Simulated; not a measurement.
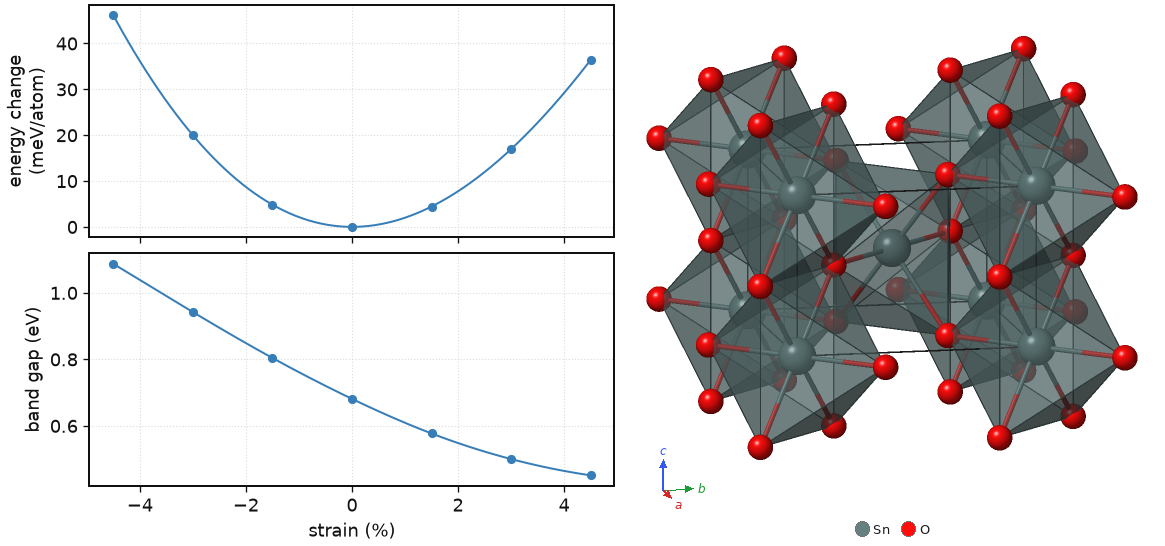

The figure shows the energy change and band gap against strain for SnO₂, space group P4_2/mnm (No. 136). The cell is drawn beside the plot.

Starting cell:
```xyz
6
Lattice="4.8272 0.0000 0.0000 0.0000 4.8272 0.0000 0.0000 0.0000 3.2382" Properties=species:S:1:pos:R:3 pbc="T T T"
Sn    2.4136    2.4136    1.6191
Sn    0.0000    0.0000    0.0000
O     0.9337    3.8935    1.6191
O     3.8935    0.9337    1.6191
O     1.4799    1.4799    0.0000
O     3.3473    3.3473    0.0000
```

How it was computed, with an electronic-structure code: energy, stress and cell of a relaxed crystal along a series of strains, atoms and what the cell freedom names relaxed within the symmetry; plane waves with PAW datasets, Γ-centred k mesh; energies extrapolated to zero smearing. Level: PBE, no spin polarisation.

- wave cutoff: 420 eV
- k mesh: 6×6×8
- occupations: Gaussian
- smearing width: 0.02 eV
- strain kind: biaxial in the ab plane
- cell freedom: length and tilt of c free

Q: Is the starting structure at a minimum along this coordinate?

A: Yes: the energy rises on both sides of the starting structure, which is therefore a minimum along this path.

Q: How does the band gap respond?

A: It stays open and runs from 1.087 eV at strain −4.5 % to 0.451 eV at 4.5 %.

Caveats: a crossing between the sampled k points may be missed.

Wall-clock times with 6 atoms in the input: PBE single point, 4.2 s on one thread of AMD EPYC 7R13 (Zen 3); PBE cell relaxation (6 runs), 22 to 26 s each on one thread of Intel Xeon 6975P-C (Granite Rapids). Launch command: `dft run input.yaml --threads 1 --pin off --max-ram 2560MiB --backend cpu --events-out ev --progress --plain --runs-dir out`. Each time covers all that its run computed. The hosts were shared, and the program was a development build.
